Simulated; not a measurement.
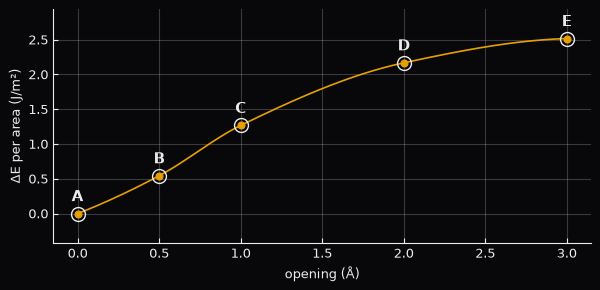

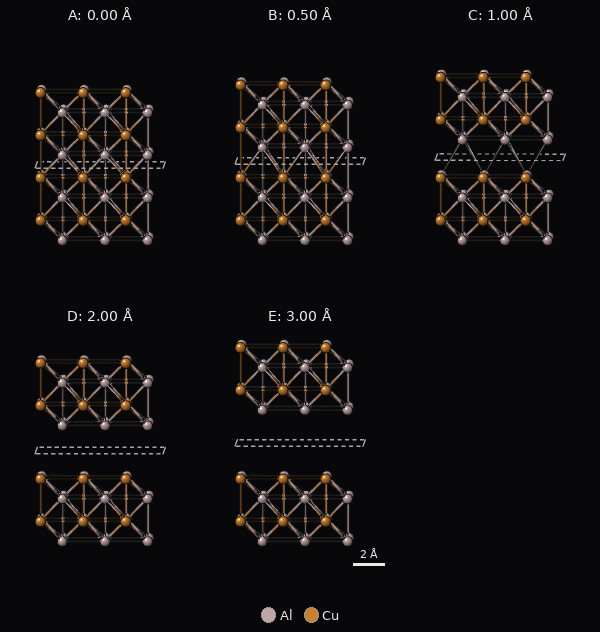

Energy scan for solid Al3Cu (P4/mmm), in which the crystal is pulled apart rigidly along the normal of the (1 0 0) plane of the conventional cell, at a cut between a plane of Al/Cu below and one of Al above, 1.39 Å apart. One cut stands in each cell, which starts 8.3 Å high; nothing is relaxed, and the dashed outline marks the cut. The lettered frames are marked on the plot. A ball-and-stick model of the layers on both sides of the cut, seen from the side, nearly along the cut plane.

Theory: DFT r2SCAN, scalar-relativistic, plane waves, PAW. (plane-wave cutoff 500 eV; k-point mesh 17 × 6 × 6; occupations gaussian; smearing width 0.15 eV; no spin polarisation). Energies (free energies at the smearing named) are counted from the relaxed crystal.

**Describe the profile.**

At the widest opening, 3.00 Å, the energy has risen by 2.517 J/m², and it is still rising, so the work of separation is somewhat larger. The steepest rise lies between 0.50 Å and 1.00 Å, with a mean traction of about 14 GPa.

Run times: 5 of the runs behind this (r2SCAN single point; inputs of 12 atoms) took 90 s to 3.7 min of wall time each (median 3 min), on 2 threads of virtual AMD Turin (Zen 5). Launch command: `dft run input.yaml --threads 2 --pin off --max-ram 5120MiB --backend cpu --events-out ev --progress --plain --runs-dir out`. The hosts were shared, and the program was a development build.
